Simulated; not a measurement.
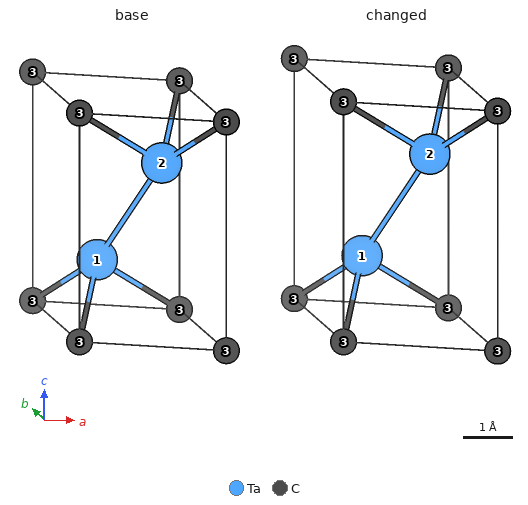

Left: a symmetric starting cell of Ta$_{2}$C. Right: the same structure after one change, at the same scale. The picture is a ball-and-stick view of the cell of the calculation, seen from a free direction.

All numbers below come from an electronic-structure code, DFT LDA, scalar-relativistic, plane waves, PAW. (plane-wave cutoff 420 eV; k-point mesh 15 × 15 × 8; occupations gaussian; smearing width 0.1 eV; no spin polarisation)

### Which change leads from the left to the right?

All lengths are scaled by +5.0 % (volume +15.6 %), the atoms keeping their fractional coordinates. No relaxation follows. The starting cell wasn't computed here and needn't be at equilibrium, so the pressure needn't be due to the change alone.

### What does the change do?

The pressure is −36.6 GPa (not all of it need come from the change, since the unchanged cell can be under pressure at this level too). The principal stresses (compression positive) are −37.8 GPa along c and −36.0 GPa across it. The largest forces, 1.1 eV/Å, act on Ta1 and Ta2; on Ta1 it points along −c. Near-neighbour distances before and after: Ta–Ta 3.106 → 3.260 Å, Ta–Ta 3.071 → 3.223 Å, Ta–Ta 3.039 → 3.189 Å, C–Ta 2.184 → 2.292 Å. The space group stays P-3m1 (No. 164).

The LDA single point behind this (3 atoms in its input) took 8.4 s of wall time on one thread (processor not recorded). The command was `dft run input.yaml --threads 1 --pin off --max-ram 1331MiB --backend cpu --events-out ev --progress --plain --runs-dir out`. The program was a development build.
